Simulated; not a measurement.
C25H3: geometry relaxation (part 3 of 3)

C25H3 (slab, 28 atoms in the cell); DFT PBE+D3(BJ), scalar-relativistic, plane waves, PAW, no spin polarisation; cutoff 420 eV, 6×6×1 k-mesh, Gaussian smearing of 0.1 eV. The structure derives from an entry of the Crystallography Open Database. The input holds or restrains some coordinates. It belongs to a series of runs on one base structure; here: CH3 put at a hollow C-C site.

**Trajectory as extended XYZ (Å, eV, eV/Å), 8 of the 20 frames kept, from step=1 to step=20**
```
28
Lattice="4.9300 0.0000 0.0000 -2.4650 4.2695 0.0000 0.0000 0.0000 26.1112" Properties=species:S:1:pos:R:3:forces:R:3 step=1 energy=-6309.77692
C     0.0000    0.0000    8.5000    0.0000   0.0000   0.0085
C    -1.2325    2.1347    8.5000    0.0001  -0.0003   0.0097
C     2.4650    0.0000    8.5000   -0.0003   0.0000   0.0097
C     1.2325    2.1347    8.5000    0.0002   0.0003   0.0097
C     0.0000    1.4232    8.5000   -0.0004  -0.0006  -0.0113
C    -1.2325    3.5579    8.5000   -0.0003   0.0006  -0.0113
C     2.4650    1.4232    8.5000    0.0000   0.0000  -0.0110
C     1.2325    3.5579    8.5000    0.0007   0.0000  -0.0113
C     0.0000    0.0000   11.8692    0.0000   0.0000  -0.0362
C    -1.2325    2.1347   11.8692   -0.0007   0.0106   0.0159
C     2.4650    0.0000   11.8692    0.0096  -0.0047   0.0159
C     1.2325    2.1347   11.8692   -0.0089  -0.0059   0.0159
C     1.2325    0.7116   11.8692   -0.0294  -0.0047   0.0047
C     0.0000    2.8463   11.8692    0.0000   0.0000   0.0065
C     3.6975    0.7116   11.8692    0.0188  -0.0231   0.0047
C     2.4650    2.8463   11.8692    0.0106   0.0278   0.0047
C     0.0000    0.0000   15.2384    0.0000   0.0000   0.3769
C    -1.2325    2.1347   15.2384   -0.7204  -2.6179  -4.1066
C     2.4650    0.0000   15.2384   -1.9070   1.9328  -4.1066
C     1.2325    2.1347   15.2384    2.6274   0.6851  -4.1066
C     0.0000    1.4232   15.2384   -1.9165  -3.1276  -4.8495
C    -1.2325    3.5579   15.2384   -1.7503   3.2235  -4.8495
C     2.4650    1.4232   15.2384    0.0000   0.0000   0.6372
C     1.2325    3.5579   15.2384    3.6668  -0.0959  -4.8495
C     0.0000    2.8463   16.3384    0.0000   0.0000  14.4714
H     0.6583    2.0616   16.7112    0.0045   0.3178   3.7866
H     0.3505    3.8088   16.7112   -0.2775  -0.1549   3.7866
H    -1.0087    2.6686   16.7112    0.2729  -0.1628   3.7866
28
Lattice="4.9300 0.0000 0.0000 -2.4650 4.2695 0.0000 0.0000 0.0000 26.1112" Properties=species:S:1:pos:R:3:forces:R:3 step=4 energy=-6320.43754
C     0.0000    0.0000    8.5000    0.0000   0.0000   0.0094
C    -1.2325    2.1347    8.5000    0.0000  -0.0001   0.0114
C     2.4650    0.0000    8.5000   -0.0001   0.0000   0.0114
C     1.2325    2.1347    8.5000    0.0001   0.0000   0.0114
C     0.0000    1.4232    8.5000   -0.0001  -0.0007  -0.0110
C    -1.2325    3.5579    8.5000   -0.0006   0.0004  -0.0110
C     2.4650    1.4232    8.5000    0.0000   0.0000  -0.0102
C     1.2325    3.5579    8.5000    0.0007   0.0003  -0.0110
C     0.0000    0.0000   11.8700    0.0000   0.0000  -0.0318
C    -1.2327    2.1347   11.8742    0.0008  -0.0018  -0.0381
C     2.4650    0.0002   11.8742   -0.0019   0.0002  -0.0381
C     1.2326    2.1346   11.8742    0.0011   0.0015  -0.0381
C     1.2323    0.7115   11.8729    0.0013  -0.0019  -0.0462
C     0.0000    2.8463   11.8748    0.0000   0.0000  -0.0386
C     3.6976    0.7114   11.8729    0.0010   0.0021  -0.0462
C     2.4650    2.8465   11.8729   -0.0023  -0.0001  -0.0462
C     0.0000    0.0000   15.0801    0.0000   0.0000  -0.3669
C    -1.2310    2.1326   15.0577   -0.3021  -0.1509  -1.0764
C     2.4624   -0.0003   15.0577    0.0204   0.3371  -1.0764
C     1.2335    2.1371   15.0577    0.2817  -0.1862  -1.0764
C    -0.0021    1.4198   15.0389    0.0172  -0.1551  -0.6523
C    -1.2344    3.5614   15.0389   -0.1429   0.0627  -0.6523
C     2.4650    1.4232   15.1166    0.0000   0.0000  -0.5881
C     1.2365    3.5578   15.0389    0.1258   0.0924  -0.6523
C     0.0000    2.8463   16.9117    0.0000   0.0000   4.0296
H     0.7094    2.0217   17.0909   -0.5438   0.6272   0.8110
H     0.3595    3.8729   17.0909   -0.2712  -0.7845   0.8110
H    -1.0688    2.6443   17.0909    0.8150   0.1574   0.8110
28
Lattice="4.9300 0.0000 0.0000 -2.4650 4.2695 0.0000 0.0000 0.0000 26.1112" Properties=species:S:1:pos:R:3:forces:R:3 step=6 energy=-6321.89785
C     0.0000    0.0000    8.5000    0.0000   0.0000  -0.0031
C    -1.2325    2.1347    8.5000    0.0000   0.0000  -0.0017
C     2.4650    0.0000    8.5000    0.0000   0.0000  -0.0017
C     1.2325    2.1347    8.5000    0.0000   0.0000  -0.0017
C     0.0000    1.4232    8.5000    0.0000  -0.0004  -0.0229
C    -1.2325    3.5579    8.5000   -0.0004   0.0002  -0.0229
C     2.4650    1.4232    8.5000    0.0000   0.0000  -0.0224
C     1.2325    3.5579    8.5000    0.0004   0.0002  -0.0229
C     0.0000    0.0000   11.8126    0.0000   0.0000  -0.0262
C    -1.2327    2.1346   11.8155    0.0125   0.0074  -0.0404
C     2.4650    0.0003   11.8155    0.0002  -0.0146  -0.0404
C     1.2327    2.1346   11.8155   -0.0127   0.0071  -0.0404
C     1.2324    0.7115   11.8139    0.0018   0.0013  -0.0380
C     0.0000    2.8463   11.8159    0.0000   0.0000  -0.0482
C     3.6976    0.7115   11.8139   -0.0020   0.0009  -0.0380
C     2.4650    2.8465   11.8139    0.0002  -0.0022  -0.0380
C     0.0000    0.0000   14.9997    0.0000   0.0000  -0.3586
C    -1.2352    2.1365   14.9585    0.1536  -0.2320   0.0032
C     2.4679    0.0015   14.9585   -0.2777  -0.0170   0.0032
C     1.2323    2.1315   14.9585    0.1241   0.2490   0.0032
C     0.0028    1.4223   14.9714   -0.2787  -0.0503  -0.2406
C    -1.2347    3.5559   14.9714    0.0958   0.2665  -0.2406
C     2.4650    1.4232   14.9948    0.0000   0.0000  -0.4754
C     1.2318    3.5608   14.9714    0.1829  -0.2162  -0.2406
C     0.0000    2.8463   17.3012    0.0000   0.0000   0.7540
H     0.7183    2.0082   17.3102   -0.5131   0.5958   0.3992
H     0.3667    3.8875   17.3102   -0.2594  -0.7423   0.3992
H    -1.0850    2.6433   17.3102    0.7725   0.1465   0.3992
28
Lattice="4.9300 0.0000 0.0000 -2.4650 4.2695 0.0000 0.0000 0.0000 26.1112" Properties=species:S:1:pos:R:3:forces:R:3 step=9 energy=-6322.43422
C     0.0000    0.0000    8.5000    0.0000   0.0000  -0.0122
C    -1.2325    2.1347    8.5000    0.0000   0.0000  -0.0116
C     2.4650    0.0000    8.5000    0.0000   0.0000  -0.0116
C     1.2325    2.1347    8.5000    0.0000   0.0000  -0.0116
C     0.0000    1.4232    8.5000    0.0000  -0.0001  -0.0369
C    -1.2325    3.5579    8.5000    0.0000   0.0000  -0.0369
C     2.4650    1.4232    8.5000    0.0000   0.0000  -0.0366
C     1.2325    3.5579    8.5000    0.0000   0.0000  -0.0369
C     0.0000    0.0000   11.7583    0.0000   0.0000   0.0115
C    -1.2325    2.1347   11.7607   -0.0034  -0.0003  -0.0102
C     2.4650    0.0000   11.7607    0.0015   0.0031  -0.0102
C     1.2325    2.1348   11.7607    0.0019  -0.0028  -0.0102
C     1.2325    0.7116   11.7596   -0.0045  -0.0010  -0.0011
C     0.0000    2.8463   11.7614    0.0000   0.0000  -0.0158
C     3.6974    0.7116   11.7596    0.0032  -0.0034  -0.0011
C     2.4650    2.8463   11.7596    0.0014   0.0044  -0.0011
C     0.0000    0.0000   15.0009    0.0000   0.0000  -0.0335
C    -1.2346    2.1369   15.0017    0.1689  -0.1939  -0.0518
C     2.4679    0.0008   15.0017   -0.2523  -0.0493  -0.0518
C     1.2317    2.1318   15.0017    0.0835   0.2432  -0.0518
C     0.0029    1.4228   15.0009   -0.2531   0.0106   0.0262
C    -1.2343    3.5556   15.0009    0.1357   0.2139   0.0262
C     2.4650    1.4232   14.9961    0.0000   0.0000   0.0777
C     1.2314    3.5606   15.0009    0.1174  -0.2245   0.0262
C     0.0000    2.8463   17.8799    0.0000   0.0000   0.0485
H     0.6801    1.9993   17.8753   -0.0414   0.0448   0.0726
H     0.3935    3.8588   17.8753   -0.0181  -0.0583   0.0726
H    -1.0736    2.6808   17.8753    0.0595   0.0135   0.0726
28
Lattice="4.9300 0.0000 0.0000 -2.4650 4.2695 0.0000 0.0000 0.0000 26.1112" Properties=species:S:1:pos:R:3:forces:R:3 step=12 energy=-6322.48104 accepted=F
C     0.0000    0.0000    8.5000    0.0000   0.0000  -0.0012
C    -1.2325    2.1347    8.5000    0.0000   0.0000  -0.0012
C     2.4650    0.0000    8.5000    0.0000   0.0000  -0.0012
C     1.2325    2.1347    8.5000    0.0000   0.0000  -0.0012
C     0.0000    1.4232    8.5000    0.0000  -0.0001  -0.0241
C    -1.2325    3.5579    8.5000   -0.0001   0.0000  -0.0241
C     2.4650    1.4232    8.5000    0.0000   0.0000  -0.0241
C     1.2325    3.5579    8.5000    0.0001   0.0000  -0.0241
C     0.0000    0.0000   11.8104    0.0000   0.0000   0.0019
C    -1.2323    2.1349   11.8099   -0.0162  -0.0100   0.0112
C     2.4650   -0.0002   11.8099   -0.0006   0.0190   0.0112
C     1.2323    2.1348   11.8099    0.0167  -0.0090   0.0112
C     1.2326    0.7116   11.8103   -0.0083  -0.0052   0.0014
C     0.0000    2.8463   11.8103    0.0000   0.0000   0.0004
C     3.6974    0.7116   11.8103    0.0087  -0.0046   0.0014
C     2.4650    2.8462   11.8103   -0.0004   0.0098   0.0014
C     0.0000    0.0000   15.1427    0.0000   0.0000   0.0354
C    -1.2297    2.1341   15.1462   -0.2265   0.0626   0.0351
C     2.4630   -0.0021   15.1462    0.1675   0.1649   0.0351
C     1.2317    2.1375   15.1462    0.0591  -0.2275   0.0351
C    -0.0020    1.4231   15.1466    0.1676   0.0019  -0.0019
C    -1.2316    3.5596   15.1466   -0.0821  -0.1461  -0.0019
C     2.4650    1.4232   15.1506    0.0000   0.0000  -0.0773
C     1.2335    3.5562   15.1466   -0.0855   0.1442  -0.0019
C     0.0000    2.8463   18.3286    0.0000   0.0000   0.2819
H     0.6110    1.9366   18.4077   -0.2322   0.3417  -0.0919
H     0.4823    3.8303   18.4077   -0.1798  -0.3719  -0.0919
H    -1.0933    2.7720   18.4077    0.4120   0.0302  -0.0919
28
Lattice="4.9300 0.0000 0.0000 -2.4650 4.2695 0.0000 0.0000 0.0000 26.1112" Properties=species:S:1:pos:R:3:forces:R:3 step=15 energy=-6322.50096
C     0.0000    0.0000    8.5000    0.0000   0.0000   0.0076
C    -1.2325    2.1347    8.5000    0.0000   0.0000   0.0077
C     2.4650    0.0000    8.5000    0.0000   0.0000   0.0077
C     1.2325    2.1347    8.5000    0.0000   0.0000   0.0077
C     0.0000    1.4232    8.5000    0.0000   0.0000  -0.0120
C    -1.2325    3.5579    8.5000    0.0000   0.0000  -0.0120
C     2.4650    1.4232    8.5000    0.0000   0.0000  -0.0120
C     1.2325    3.5579    8.5000    0.0000   0.0000  -0.0120
C     0.0000    0.0000   11.8677    0.0000   0.0000  -0.0010
C    -1.2328    2.1346   11.8676    0.0222   0.0124   0.0010
C     2.4650    0.0003   11.8676   -0.0004  -0.0255   0.0010
C     1.2328    2.1346   11.8676   -0.0219   0.0131   0.0010
C     1.2322    0.7114   11.8677    0.0207   0.0113  -0.0010
C     0.0000    2.8463   11.8675    0.0000   0.0000   0.0023
C     3.6977    0.7114   11.8677   -0.0202   0.0123  -0.0010
C     2.4650    2.8466   11.8677   -0.0006  -0.0236  -0.0010
C     0.0000    0.0000   15.2336    0.0000   0.0000  -0.0069
C    -1.2335    2.1336   15.2354    0.0830   0.0870  -0.0045
C     2.4645    0.0015   15.2354    0.0339  -0.1154  -0.0045
C     1.2340    2.1344   15.2354   -0.1168   0.0284  -0.0045
C    -0.0004    1.4242   15.2352    0.0329  -0.0865   0.0127
C    -1.2314    3.5577   15.2352   -0.0913   0.0147   0.0127
C     2.4650    1.4232   15.2347    0.0000   0.0000  -0.0022
C     1.2317    3.5570   15.2352    0.0584   0.0718   0.0127
C     0.0000    2.8463   18.4672    0.0000   0.0000  -0.0644
H     0.5698    1.9223   18.4634   -0.0036   0.0040   0.0224
H     0.5153    3.8018   18.4634   -0.0017  -0.0051   0.0224
H    -1.0852    2.8149   18.4634    0.0053   0.0011   0.0224
28
Lattice="4.9300 0.0000 0.0000 -2.4650 4.2695 0.0000 0.0000 0.0000 26.1112" Properties=species:S:1:pos:R:3:forces:R:3 step=17 energy=-6322.50186
C     0.0000    0.0000    8.5000    0.0000   0.0000   0.0085
C    -1.2325    2.1347    8.5000    0.0000   0.0000   0.0085
C     2.4650    0.0000    8.5000    0.0000   0.0000   0.0085
C     1.2325    2.1347    8.5000    0.0000   0.0000   0.0085
C     0.0000    1.4232    8.5000    0.0000   0.0000  -0.0109
C    -1.2325    3.5579    8.5000    0.0000   0.0000  -0.0109
C     2.4650    1.4232    8.5000    0.0000   0.0000  -0.0109
C     1.2325    3.5579    8.5000    0.0000   0.0000  -0.0109
C     0.0000    0.0000   11.8734    0.0000   0.0000  -0.0007
C    -1.2327    2.1346   11.8733    0.0172   0.0097   0.0015
C     2.4650    0.0003   11.8733   -0.0002  -0.0197   0.0015
C     1.2327    2.1346   11.8733   -0.0170   0.0100   0.0015
C     1.2322    0.7114   11.8734    0.0194   0.0107  -0.0008
C     0.0000    2.8463   11.8733    0.0000   0.0000   0.0010
C     3.6977    0.7114   11.8734   -0.0190   0.0114  -0.0008
C     2.4650    2.8466   11.8734   -0.0004  -0.0221  -0.0008
C     0.0000    0.0000   15.2464    0.0000   0.0000   0.0033
C    -1.2330    2.1339   15.2485    0.0427   0.0632   0.0011
C     2.4646    0.0009   15.2485    0.0334  -0.0686   0.0011
C     1.2335    2.1347   15.2485   -0.0761   0.0054   0.0011
C    -0.0004    1.4244   15.2487    0.0324  -0.0983   0.0032
C    -1.2312    3.5576   15.2487   -0.1014   0.0211   0.0032
C     2.4650    1.4232   15.2480    0.0000   0.0000  -0.0079
C     1.2316    3.5570   15.2487    0.0690   0.0773   0.0032
C     0.0000    2.8463   18.4794    0.0000   0.0000   0.0009
H     0.5619    1.9162   18.4957   -0.0222   0.0355  -0.0010
H     0.5245    3.7980   18.4957   -0.0196  -0.0370  -0.0010
H    -1.0864    2.8247   18.4957    0.0418   0.0015  -0.0010
28
Lattice="4.9300 0.0000 0.0000 -2.4650 4.2695 0.0000 0.0000 0.0000 26.1112" Properties=species:S:1:pos:R:3:forces:R:3 step=20 energy=-6322.50233
C     0.0000    0.0000    8.5000    0.0000   0.0000   0.0096
C    -1.2325    2.1347    8.5000    0.0000   0.0000   0.0097
C     2.4650    0.0000    8.5000    0.0000   0.0000   0.0097
C     1.2325    2.1347    8.5000    0.0000   0.0000   0.0097
C     0.0000    1.4232    8.5000    0.0000   0.0000  -0.0094
C    -1.2325    3.5579    8.5000    0.0000   0.0000  -0.0094
C     2.4650    1.4232    8.5000    0.0000   0.0000  -0.0093
C     1.2325    3.5579    8.5000    0.0000   0.0000  -0.0094
C     0.0000    0.0000   11.8824    0.0000   0.0000   0.0003
C    -1.2325    2.1347   11.8826    0.0023   0.0014  -0.0004
C     2.4650    0.0000   11.8826    0.0000  -0.0027  -0.0004
C     1.2325    2.1347   11.8826   -0.0023   0.0013  -0.0004
C     1.2325    0.7116   11.8825    0.0015   0.0008   0.0000
C     0.0000    2.8463   11.8826    0.0000   0.0000  -0.0006
C     3.6975    0.7116   11.8825   -0.0015   0.0009   0.0000
C     2.4650    2.8463   11.8825    0.0000  -0.0017   0.0000
C     0.0000    0.0000   15.2610    0.0000   0.0000   0.0001
C    -1.2327    2.1346   15.2628    0.0190   0.0058  -0.0016
C     2.4650    0.0002   15.2628   -0.0045  -0.0193  -0.0016
C     1.2327    2.1346   15.2628   -0.0145   0.0136  -0.0016
C     0.0001    1.4231   15.2633   -0.0050   0.0020  -0.0005
C    -1.2325    3.5579   15.2633    0.0043   0.0033  -0.0005
C     2.4650    1.4232   15.2614    0.0000   0.0000   0.0034
C     1.2325    3.5580   15.2633    0.0008  -0.0054  -0.0005
C     0.0000    2.8463   18.4822    0.0000   0.0000   0.0025
H     0.5514    1.9111   18.4986   -0.0055   0.0089   0.0001
H     0.5342    3.7914   18.4986   -0.0049  -0.0092   0.0001
H    -1.0856    2.8364   18.4986    0.0104   0.0004   0.0001
```

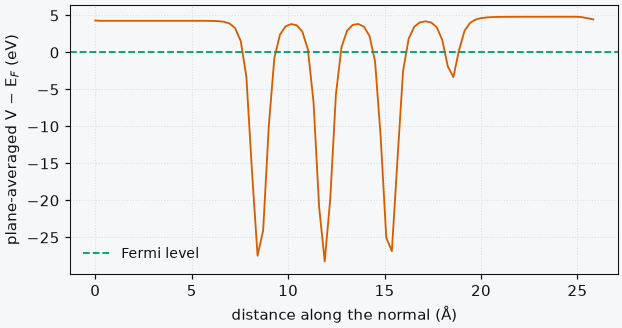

Figure 1. Plane average of the electrostatic potential energy of an electron across the cell, from the Fermi level. The vacuum level lies 4.82 eV above the Fermi level on the upper side and 4.27 eV on the lower.

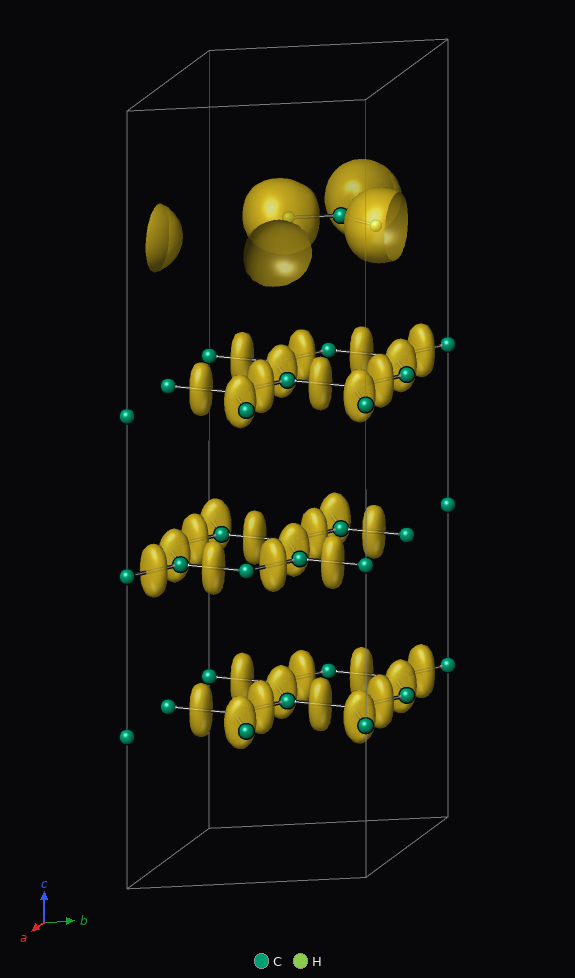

Figure 2. Isosurface of the electron localisation function at 0.85 (yellow), seen slightly off an axis. Core shells and regions of very low density are left out. Sticks mark near contacts. C–C (1.42 Å): the ELF peaks at about 0.95 between the atoms, as expected for localised, shared-pair bonding. The fields are those of the smooth PAW valence density.

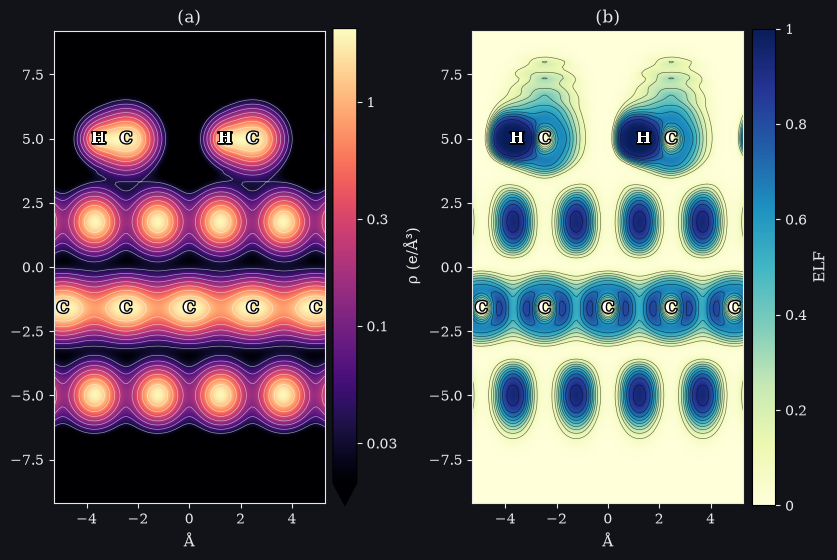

Figure 3. (a) valence pseudo-density; (b) ELF on the (100) plane of the calculation cell, a cut from vacuum to vacuum. The section cuts through C and H sites. C–H (1.09 Å): the density is about 2 e/Å³ at the midpoint; the ELF climbs to about 1 towards the hydrogen; a covalent bond by its length. The density dies away to nearly zero in the vacuum.

Cost: a run of the PBE+D3(BJ) relaxation behind this (28 atoms in its input) needed 2.1 min (wall time) on 4 threads of Intel Xeon 6975P-C (Granite Rapids), with a peak memory of 1.3 GiB. Command: `dft run input.yaml --threads 4 --pin off --max-ram 10240MiB --backend cpu --events-out ev --progress --plain --runs-dir out`. The host was shared, so the time is rough. The program was a development build.
